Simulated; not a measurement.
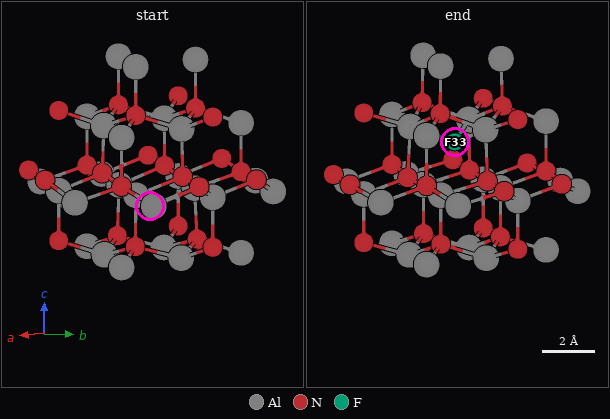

The two relaxed end points of a path for a defect cell of composition Al16N16F (cell charge −1) (33 atoms in the cell). Style: ball-and-stick. Shown: the atoms within 4.9 Å of the middle of the path, from a free direction. The moving atom is ringed, with any periodic copies. Bonds to atoms that aren't drawn are left out.

Computed with an electronic-structure code, DFT PBE, scalar-relativistic, plane waves, PAW.

Run with plane-wave cutoff 420 eV; k-point mesh 2 × 2 × 2; Gaussian smearing 0.02 eV; 5 movable images; climbing image.

### Predict the minimum-energy path and its barrier.

The barrier is about 2.95 eV in both directions, with image 3 at the top; the ends have the same energy. The F atom travels furthest, 2.51 Å from end to end, along +c, on a straight line. At the highest image its nearest neighbour (Al) is 1.86 Å away, against 1.88 Å at the start, and the surrounding atoms stand up to 0.16 Å off the mean of their end positions. The band converged in 6 iterations. The largest component of the band force went from 6.4 to 0.0077 eV/Å. The climbing image converged on the top of the path. Its curvatures weren't checked.

Energies of the converged images:

```csv
image,path (Å),E (eV)
0,0.00,0.000
1,0.47,0.674
2,0.94,2.160
3,1.41,2.953
4,1.86,2.189
5,2.31,0.682
6,2.76,0.000
```

The geometry at the top of the path:

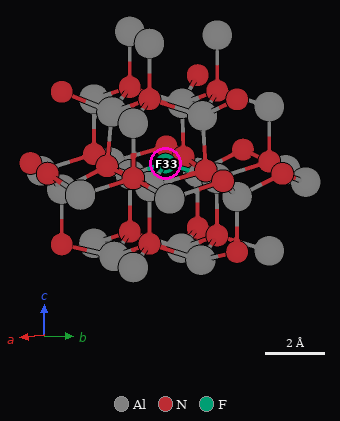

Limits of the set-up: the periodic images lie only 6.3 Å apart, so the values are limited by the cell's size; the cell is charged, on a uniform background, and energies carry no finite-size correction.

The run took 3 min on 4 threads of Arm Neoverse V2, with other jobs on the host, peak memory 2.1 GiB.
